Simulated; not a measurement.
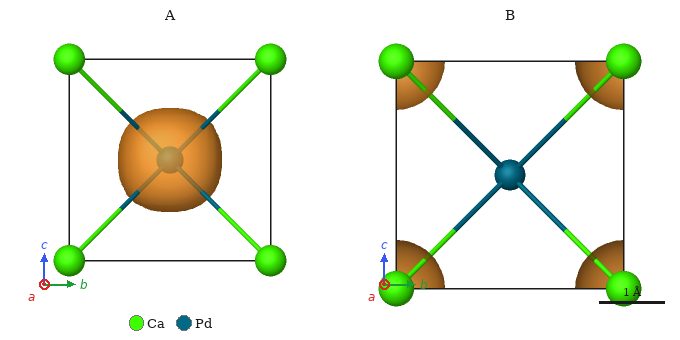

CaPd: densities of the states in two energy windows, as isosurfaces (each at a level of its own) in the conventional cell.

Space group Pm-3m. The cell comes from a database of computed structures, not from a measurement.

Level of theory: DFT PBE, scalar-relativistic, plane waves, PAW.

Core electrons are frozen (PAW), so the fields are smoothed inside the atomic spheres.

### Match the panels to the energy ranges (zero at the Fermi level): −21.70 to −21.34 eV and −3.4 to −1.7 eV.

Panel A: −3.4 to −1.7 eV, the middle third of the occupied valence band, mainly Pd 4d (95 %).
Panel B: −21.70 to −21.34 eV, a separate group of bands (semicore or deep states), mainly Ca 3p (over 95 %).
The characters are Löwdin shares on a minimal set of atomic orbitals.

Cost of the run: 4.5 s on 1 thread of Arm Neoverse N1, with other jobs on the host, peak memory 0.31 GiB.
